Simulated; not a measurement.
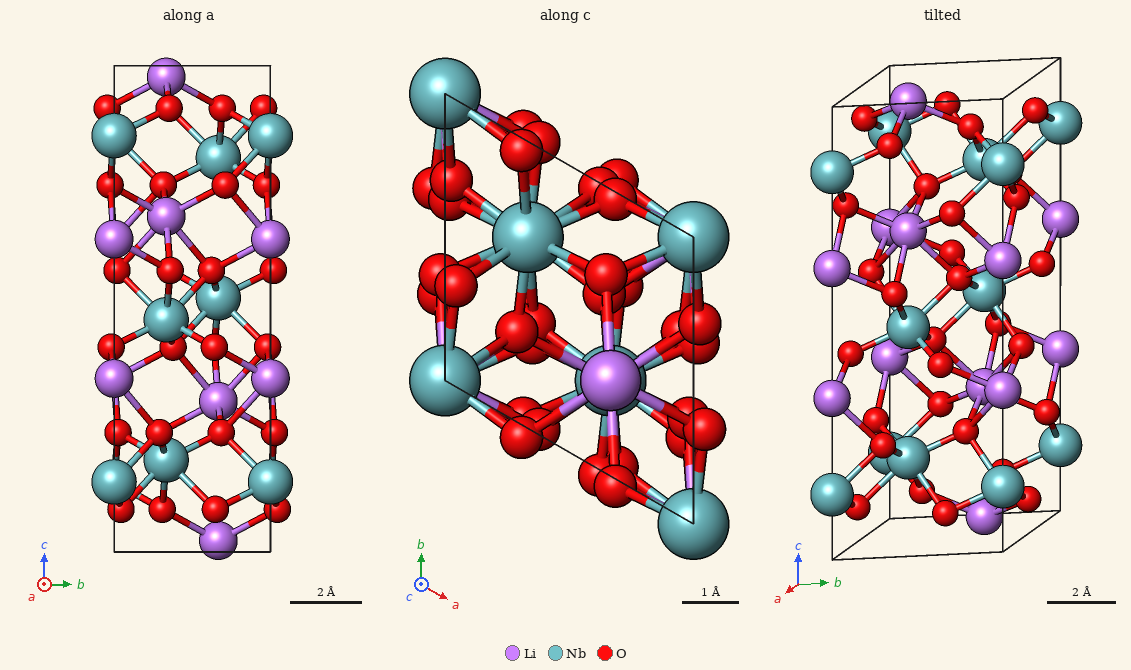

This ball-and-stick model is shown along the a axis, along the c axis and slightly off an axis. Atoms at the boundary of the conventional unit cell (the box) are drawn once for each face, edge or corner they touch.

Cell dimensions are a = 5.15 Å, b = 5.15 Å, c = 13.86 Å, α = 90.00°, β = 90.00°, γ = 120.00°.

Pairs joined by sticks: Li–O up to 2.52 Å, Nb–O up to 2.37 Å (cut-off distances).

The composition is LiNbO₃.

Q: To which lattice type does it belong?

A: Rhombohedral (trigonal R) lattice; the crystal system is trigonal.

Q: Which atoms are bonded to Nb?

A: Each Nb has six O in a distorted octahedral arrangement at about 1.9 to 2.1 Å. Some metal-metal contacts may not be counted.

Q: What does the coordination shell of Li look like?

A: Each Li has six O in a distorted octahedral arrangement at about 2.1 to 2.2 Å. Some metal-metal contacts may not be counted.

Q: What extended units do the bonds make?

A: With all bonds counted the structure is a three-dimensional framework. Leaving out the bonds to Li, what remains is NbO3 layers parallel to (001).

The starting point was a structure as deposited in the Crystallography Open Database. The cell was then strained or its atoms displaced on purpose. The atoms were relaxed in a fixed cell with DFT LDA, scalar-relativistic, plane waves, PAW.

Cost: the LDA relaxation behind this (10 atoms in its input) took 54 s (wall time) on 2 threads of AMD EPYC 9R45 (Zen 5), with a peak memory of 0.72 GiB. Launch command: `dft run input.yaml --threads 2 --pin off --max-ram 5120MiB --backend cpu --events-out ev --progress --plain --runs-dir out`. The host was shared with other jobs. The program was a development build.
